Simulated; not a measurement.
# InGaAs2 (P-4m2): single point with PBE0

Aim: the single point of InGaAs2 with PBE0.

Everything below comes from runs of the program. Logs are shortened: lines on timing, memory, paths and dates and some standing lists are left out, and cuts for length are marked.

## Step 1: Starting point

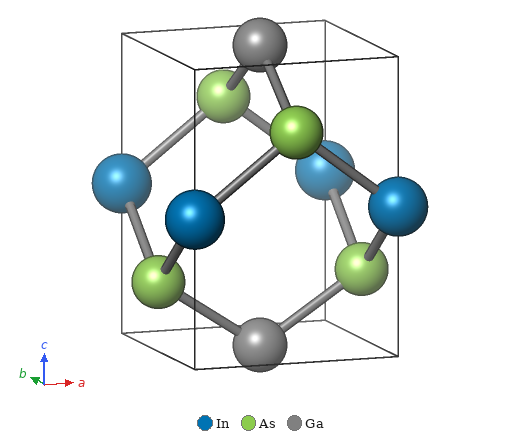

The structure, seen slightly off an axis (indium blue, arsenic green, gallium grey).

The cell comes from a database or a generator and needn't be the stable form of this composition.

## Step 2: Single point, PBE0

The input, input:

```
crystal:
  lattice:
    - [4.2250012014, 0.0, 0.0]
    - [0.0, 4.2250012014, 0.0]
    - [0.0, 0.0, 5.962148]
  atoms:
    - { symbol: In, position: [0.0, 0.0, 0.5] }
    - { symbol: As, position: [0.0, 0.5, 0.231525] }
    - { symbol: As, position: [0.5, 0.0, 0.768475] }
    - { symbol: Ga, position: [0.5, 0.5, 0.0] }
hamiltonian:
  xc: pbe0
  pseudopotentials: { kind: paw }
kpoints:
  mp_grid: { grid: [4, 4, 4] }
scf:
  occupations: { method: fermi_dirac, width: 0.05 }
output:
  forces: true
  stress: true
  eigenvalues: true
  write_density: true
  write_potential: true
  elf: true
  volumetric_format: npy
```

Potentials or basis: built-in PAW.

The log of the run:

```text
Warning: output.stress: scf.convergence.dr2_threshold = 1e-7 eV (the SCF's general default) is looser than the 4e-10 eV advised for a printed stress (1e-10 eV for each atom of the cell: 4). What an SCF threshold leaves in a stress goes as its square root, and in the free energy as the threshold itself, and one threshold admits the most on a small cell: of the crystals measured, under no hybrid functional and no lock of the moments, on runs that ended without the residual-converged pass, on stresses that held no estimate of that error, the worst erred by over 100 MPa in a component at 1e-7 eV an atom and by under 5 at 1e-10. Set scf.convergence.dr2_threshold to 4e-10 eV or tighter. The threshold is an SCF's pass mark: one that does not reach it within its budget of iterations ends unconverged, or closes short of it on a stop that the run arms, and scf.convergence.dr2_threshold's page says what that costs each kind of run
Warning: output.stress: scf.exx.energy_threshold = 1e-6 eV is looser than the 4e-8 eV advised for a stress under a hybrid functional (1e-8 eV for each atom of the cell: 4). Every SCF of the exchange loop can meet its threshold on dr2 while the loop round them stops early: no threshold on dr2 bounds what that leaves in the stress. Set scf.exx.energy_threshold to 4e-8 eV or tighter. The threshold is the loop's pass mark: a loop that does not reach it within its budget of cycles ends unconverged, and scf.exx.energy_threshold's page has the law
GPUs: using 1 of 1 available (devices: 1).
Engine: dft, x86_64-unknown-linux-gnu
Pseudopotentials: kind: paw
Pseudopotential: In, paw, valence charge 13, recommended cutoff 420 eV (normal), In.paw
Pseudopotential: As, paw, valence charge 15, recommended cutoff 420 eV (normal), As.paw
Pseudopotential: Ga, paw, valence charge 13, recommended cutoff 420 eV (normal), Ga.paw
Functional definition: PBE0
  parameter a = 0.25
  parameter kappa = 0.804
  parameter beta = 0.06672455060314922
  exchange = (1 - a)*pbe_x(kappa = kappa, mu = beta*pi^2/3) + a*exact_x
  correlation = pbe_c(beta = beta)
device memory: the entry about to start is reckoned to put 1.1 GiB on a device that reports 63.9 GiB free (of which the cap on the GPU budget leaves the run 18.0 GiB)
GPU FFT provider: cuFFT
GPU libraries: cuBLAS 13.8.2, cuFFT 12.4.0, cuSOLVER 12.3.4
Crystal: 4 atoms, lattice volume = 106.428 Å³
Basis set: ecut = 420 eV, 2071 PW (Γ), exchange–correlation on 60×60×80 points (8 copies of the dense FFT grid, shifted against one another)
Bands: 34, of which v1, the nominal top of the filled ones, is band 28 counted from 1 (27 counted from 0)
Symmetry: 8 space group operations
Space group: P-4m2 (ITA 115), of the structure as read, at distance tolerance 4.7e-5 Å
k-points: 18 of 64 (time reversal used)
Non-local potential: In, projectors of the file, l = 0: 2, l = 1: 2, l = 2: 2, l = 3: 2
Non-local potential: As, projectors of the file, l = 0: 2, l = 1: 2, l = 2: 3, l = 3: 1
Non-local potential: Ga, projectors of the file, l = 0: 2, l = 1: 2, l = 2: 3, l = 3: 1
PAW form: soft (Blöchl's): semilocal exchange-correlation on the pseudo side does not see the compensation charge
PAW frozen core: In, regenerated for the run's functional, and the local potential with it (the file was generated under x = pbe(κ = 0.804, μ = 0.2195149727645171), c = pbe(β = 0.06672455060314922))
PAW frozen core: As, regenerated for the run's functional, and the local potential with it (the file was generated under x = pbe(κ = 0.804, μ = 0.2195149727645171), c = pbe(β = 0.06672455060314922))
PAW frozen core: Ga, regenerated for the run's functional, and the local potential with it (the file was generated under x = pbe(κ = 0.804, μ = 0.2195149727645171), c = pbe(β = 0.06672455060314922))
PAW one-centre angular grid: In, 590 points (default); XC on 64 Gauss nodes
PAW one-centre angular grid: As, 590 points (default); XC on 64 Gauss nodes
PAW one-centre angular grid: Ga, 590 points (default); XC on 64 Gauss nodes
Initial density: superposition of atomic densities (neutral atoms: chi_scale 0, normalization atom), corrected by the library's trained network
Initial wavefunctions: pseudopotential atomic-orbital guess
GPU buffer pool allocated for 36000 grid points (all kernels)
GPU transforms: local potential and band sums: pruned to the plane-wave sphere, on 30×30×40
Functional: x = pbe(κ = 0.804, μ = 0.2195149727645171), c = pbe(β = 0.06672455060314922), warm-up for x = 0.75 pbe(κ = 0.804, μ = 0.2195149727645171) + 0.25 exact, c = pbe(β = 0.06672455060314922)
SCF iter   1: F=—  HF=-19094.152590 eV  |F-HF|=—  |Δ(HF+E_count)|=         —  Δρ=1.81e-3  dr2=7.26e-3  ethr=1.77e-3  ⟨swp⟩=6.9  Hψ=2424  notcnv=0
preconditioner: auto → none  [insulator: Δε(μ)=0.508 eV  Ē_g=14.106 eV  σ=0.050 eV  W_gap=0.56  n_scr=28 (ndim 8)  ℏωp=21.6 eV  f_vac=0.112  D(μ)=0.38/eV (n_scr^D=0)]
SCF iter   2: F=—  HF=-19094.151423 eV  |F-HF|=—  |Δ(HF+E_count)|=   1.17e-3  Δρ=6.59e-4  dr2=9.40e-4  ethr=1.30e-5  ⟨swp⟩=4.3  Hψ=1885  notcnv=0  defer=2
[... 59 lines left out ...]
SCF iter   5: F=—  HF=-19100.313801 eV  |F-HF|=—  |Δ(HF+E_count)|=   4.59e-7  Δρ=2.89e-5  dr2=6.71e-7  ethr=3.40e-10  ⟨swp⟩=4.7  Hψ=1571  notcnv=0
SCF iter   6: F=—  HF=-19100.313801 eV  |F-HF|=—  |Δ(HF+E_count)|=   1.37e-7  Δρ=2.80e-6  dr2=1.84e-7  ethr=3.40e-10  ⟨swp⟩=3.8  Hψ=1367  notcnv=0
SCF iter   7: F=—  HF=-19100.313802 eV  |F-HF|=—  |Δ(HF+E_count)|=   1.13e-6  Δρ=5.01e-6  dr2=4.83e-8  ethr=2.41e-11  ⟨swp⟩=5.4  Hψ=2346  notcnv=0
SCF iter   8: F=—  HF=-19100.313802 eV  |F-HF|=—  |Δ(HF+E_count)|=   1.44e-8  Δρ=6.25e-7  dr2=6.10e-9  ethr=2.41e-11  ⟨swp⟩=4.1  Hψ=1315  notcnv=0
Mixer restart at iter 8: flushing history
SCF iter   9: F=—  HF=-19100.313802 eV  |F-HF|=—  |Δ(HF+E_count)|=   3.06e-8  Δρ=1.14e-6  dr2=2.09e-9  ethr=1.00e-12  ⟨swp⟩=5.0  Hψ=2106  notcnv=0
SCF iter  10: F=-19100.313802 eV  HF=-19100.313802 eV  |F-HF|=9.82e-11  |Δ(HF+E_count)|=  8.66e-10  Δρ=3.40e-7  dr2=1.62e-10  ethr=1.00e-12  ⟨swp⟩=4.2  Hψ=1428  notcnv=0
SCF 4 converged in 10 iterations: F = -19100.313802 eV  dr2 = 1.62e-10
  Residual-converged pass: ⟨swp⟩=3.0  Hψ=1550  notcnv=0  max |occ|·‖R‖ = 2.7e-7 eV (tolerance 2.7e-7 eV)  dr2=1.65e-10  dr2_onsite=2.20e-11  max |Δocc| = 3.7e-16
hybrid outer 3: dexx = +1.884e-6 eV, tail = 6.75e-7 eV, Δε = 4.49e-3 eV (about 1.35e-4 eV left of the loop's levels), ΔF = 1.30e-3 eV/Å (tail 4.87e-4)
GPU FFT provider: cuFFT
GPU libraries: cuBLAS 13.8.2, cuFFT 12.4.0, cuSOLVER 12.3.4
GPU buffer pool allocated for 36000 grid points (all kernels)
GPU transforms: local potential and band sums: pruned to the plane-wave sphere, on 30×30×40
Exchange kernel: α = 0.2500, full range, Wigner–Seitz truncation, v(0) = 12155.7807 eV·Å³, q-mesh 4×4×4, nearest image of the exchange supercell L = 16.90 Å, pair-density grid 20×20×27, without the augmentation charges, whose exchange is taken in its separable form by FFT convolution over the k-point mesh (sized by the pseudopotential files, 30×30×40 at the most), smooth part of the exact exchange by density-matrix convolution in up to 4.36 GiB of GPU memory as planned if the GPU has room (build and FFT work areas not counted)
Frozen-core exchange: fock
SCF iter   1: F=—  HF=-19100.313802 eV  |F-HF|=—  |Δ(HF+E_count)|=         —  Δρ=7.14e-7  dr2=6.44e-10  ethr=1.39e-10  ⟨swp⟩=7.1  Hψ=1465  notcnv=0
preconditioner: auto → none  [insulator: Δε(μ)=0.974 eV  Ē_g=17.053 eV  σ=0.050 eV  W_gap=1.00  n_scr=28 (ndim 8)  ℏωp=21.6 eV  f_vac=0.104  D(μ)=0.00/eV (n_scr^D=0)]
SCF iter   2: F=-19100.313802 eV  HF=-19100.313802 eV  |F-HF|=7.28e-11  |Δ(HF+E_count)|=  1.27e-10  Δρ=4.03e-7  dr2=1.48e-10  ethr=1.10e-12  ⟨swp⟩=4.5  Hψ=1658  notcnv=0
SCF 5 converged in 2 iterations: F = -19100.313802 eV  dr2 = 1.48e-10
  Residual-converged pass: ⟨swp⟩=3.0  Hψ=1357  notcnv=0  max |occ|·‖R‖ = 2.5e-7 eV (tolerance 2.7e-7 eV)  dr2=1.49e-10  dr2_onsite=1.58e-11  max |Δocc| = 1.6e-16
hybrid outer 4: dexx = +2.195e-10 eV, tail = 3.33e-10 eV, Δε = 4.88e-5 eV (about 1.49e-5 eV left of the loop's levels), ΔF = 8.73e-6 eV/Å (tail 4.91e-5)
hybrid SCF converged: 4 outer / 23 inner (+9 warm-up), last move |dexx| = 2.20e-10 eV, tail = 3.33e-10 eV
Stability not checked: this state was not tested for a lower state beside it, because the functional holds exact exchange (a hybrid, or Hartree-Fock), whose exchange loop this test does not read (fock_operator; see scf.lower_state_search)
Free energy (F): -19100.313802 eV
Frozen-core exchange: fock
Harris-Foulkes:  -19100.313802 eV  (|F-HF|=7.28e-11)
Internal energy: -19100.313799 eV  (E = F + TS)
E sigma→0 (E₀):  -19100.313800 eV
Entropy (-TS):   -0.000003 eV (-0.001 meV/atom)
Fermi energy:    7.070008 eV
--- Per-component energies (eV) ---
  E_band       = -825.200070
  E_kinetic    = 561.009796
  E_local      = -7397.526140  (includes V_loc(G=0)·N_el)
  E_nonlocal   = -547.160545
  E_hartree    = 3650.497388
  E_xc         = -338.537012
  E_vxc        = -241.260953  (∫ρ·V_xc dr)
  E_exx        = -225.766118  (= α·E_x^exact, valence–valence)
  E_paw        = -9699.899460  (= ΣΔE_a)
  E_vpaw       = -49.723894  (= ΣTr[D̂ρ^β])
  E_aug_tail   = -0.000062  (compensation charges beyond the density's cutoff)
  E_ewald      = -5101.939401
  E_core_change = -0.992245  (= ΣΔE_core)
  E_smearing   = -0.000003  (= −TS)
  E_closure    = 0.000000  (closes the sum)
  Σ components = -19100.313802   (vs F -19100.313802, Δ=3.64e-12)
--- Forces (eV/Å), atoms counted from 1 ---
  atom   1  In     0.00000000     0.00000000     0.00000000
  atom   2  As    -0.00000000     0.00000000    -0.02119333
  atom   3  As    -0.00000000     0.00000000     0.02119333
  atom   4  Ga     0.00000000     0.00000000     0.00000000
  max |Σ_I F_I| component: 4.71e-17 eV/Å
--- Stress (GPa, compression-positive) ---
       -2.338535       0.000000      -0.000000
        0.000000      -2.338535       0.000000
       -0.000000       0.000000      -2.538707
  P = ⅓ Tr σ = -2.4053 GPa (-24.053 kbar)
--- Band table (eV; the first three rows and the last of 18) ---
  k-point 0: bands = ["-31.9587", "-31.9587", "-31.9542", "-31.9542", "-31.9513", "-31.9513", "-31.9434", "-31.9431", "-31.9392", "-31.9388", "-11.0072", "-10.9777", "-10.9777", "-10.9468", "-10.9096", "-9.7079", "-9.5892", "-9.5892", "-9.5185", "-9.5042", "-6.6287", "-4.3770", "-0.1173", "3.9022", "3.9022", "6.5222", "6.5605", "6.5605", "7.5340", "9.3990", "9.7149", "11.7886", "11.7886", "11.8248"]
  k-point 1: bands = ["-31.9587", "-31.9587", "-31.9542", "-31.9542", "-31.9513", "-31.9513", "-31.9434", "-31.9432", "-31.9392", "-31.9388", "-11.0071", "-10.9776", "-10.9776", "-10.9466", "-10.9096", "-9.7122", "-9.5898", "-9.5898", "-9.5172", "-9.5043", "-6.4075", "-4.8726", "0.6790", "4.1443", "4.1443", "4.5238", "5.9949", "5.9949", "9.3174", "9.4541", "10.3166", "11.1777", "12.6374", "12.6374"]
  k-point 2: bands = ["-31.9587", "-31.9587", "-31.9542", "-31.9542", "-31.9513", "-31.9513", "-31.9433", "-31.9432", "-31.9391", "-31.9389", "-11.0070", "-10.9775", "-10.9775", "-10.9464", "-10.9096", "-9.7164", "-9.5905", "-9.5905", "-9.5160", "-9.5044", "-5.9230", "-5.5803", "2.3623", "2.4645", "4.6120", "4.6120", "5.2611", "5.2611", "9.7600", "9.9249", "10.7251", "11.2059", "14.2179", "14.2179"]
  k-point 17: bands = ["-31.9592", "-31.9585", "-31.9537", "-31.9537", "-31.9516", "-31.9512", "-31.9428", "-31.9428", "-31.9390", "-31.9390", "-11.0040", "-11.0040", "-10.9498", "-10.9375", "-10.9203", "-9.6774", "-9.6774", "-9.5505", "-9.5389", "-9.4926", "-4.3529", "-4.3529", "-0.5358", "0.6187", "3.1687", "3.2873", "3.4084", "3.4084", "12.2875", "12.3968", "12.4190", "12.4190", "13.1500", "13.1500"]
```

It took 41 s on 1 × NVIDIA H100 80GB HBM3 with 2 threads of AMD EPYC 7R13 (Zen 3), shared host; peak memory 2.9 GiB.

What came out:

- Free energy: -19100.3138 eV
- Pressure: -2.4 GPa
- Largest force: 0.021 eV/Å
- Band gap on the k mesh: 0.97 eV, direct

Forces in eV/Å, atoms in the order of the input:
```
In   0.000  0.000  0.000
As   0.000  0.000 -0.021
As   0.000  0.000  0.021
Ga   0.000  0.000  0.000
```

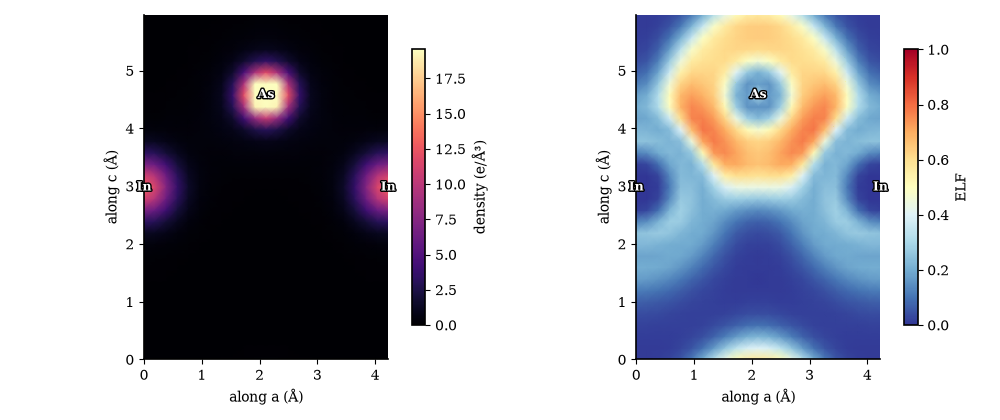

Density (left) and ELF (right) in the ac plane at y = 0.000 (fractional), which holds In and As. Only atoms in the plane are labelled; the density scale stops at 19.56 e/Å³. Both are smooth PAW fields of the valence electrons: close to the nuclei they are not physical.

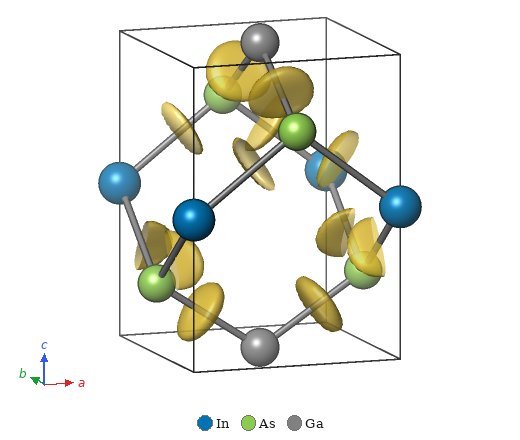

Surface of ELF = 0.73, just under the lower of the main maxima, in one cell; it is cut at the cell's faces.

The highest ELF values outside the cores: 0.81 on the As–Ga line, 1.1 Å from As; 0.79 on the As–In line, 1.1 Å from As.

Caveat: spin-orbit coupling is left out, which moves the levels of the heavy elements; the PAW data sets come from PBE, with cores solved anew for the run's functional, which leaves a small shift of forces and pressure; the thresholds are loose for stress.
